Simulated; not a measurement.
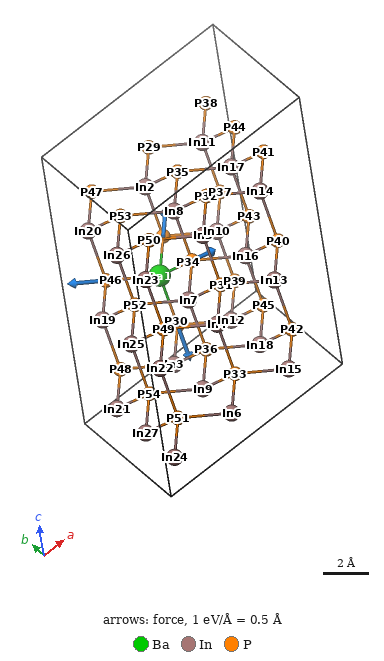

Starting geometry of a defect cell of composition BaIn26P27 (cell charge −1) with the computed forces as blue arrows. A ball-and-stick model of the cell of the calculation (origin shifted), seen slightly off an axis.

Computed with an electronic-structure code, DFT, PBE, plane-wave PAW, default files, scalar-relativistic. Settings: plane-wave cutoff 420 eV; k-point mesh 2 × 2 × 2; occupations fermi dirac; smearing width 0.01 eV; no spin polarisation; atoms relaxed in a fixed cell; force threshold 0.03 eV/Å; at most 40 steps.

What follows when this structure is relaxed?

Answer. It isn't relaxed: the largest force vector, on P atoms, is 3.75 eV/Å. The atoms end up moving mostly along the starting forces (cosine between the two patterns 0.96). Over 3 geometry steps the energy falls by 2.239 eV per cell of the calculation. The largest force component goes from 2.2 to 0.0062 eV/Å. The largest moves, 0.34 Å, are those of P atoms. By element the largest moves are P 0.34 Å, In 0.04 Å. Ba stays in place. The cell doesn't change. Some distances before and after: Ba–P 2.538 → 2.874 Å, In–P 2.538 → 2.468 Å, In–P 2.538 → 2.500 Å. Bond angles that change, for instance: P–In–P 109.5° → 102.5°, Ba–P–In 109.5° → 102.8°, In–P–In 109.5° → 115.2°. The run took 61 s on 4 threads of Intel(R) Xeon(R) 6975P-C (Granite Rapids) (shared host), peak memory 6.3 GiB.

Limits of the set-up: the cell is charged, on a uniform background, and energies carry no finite-size correction.
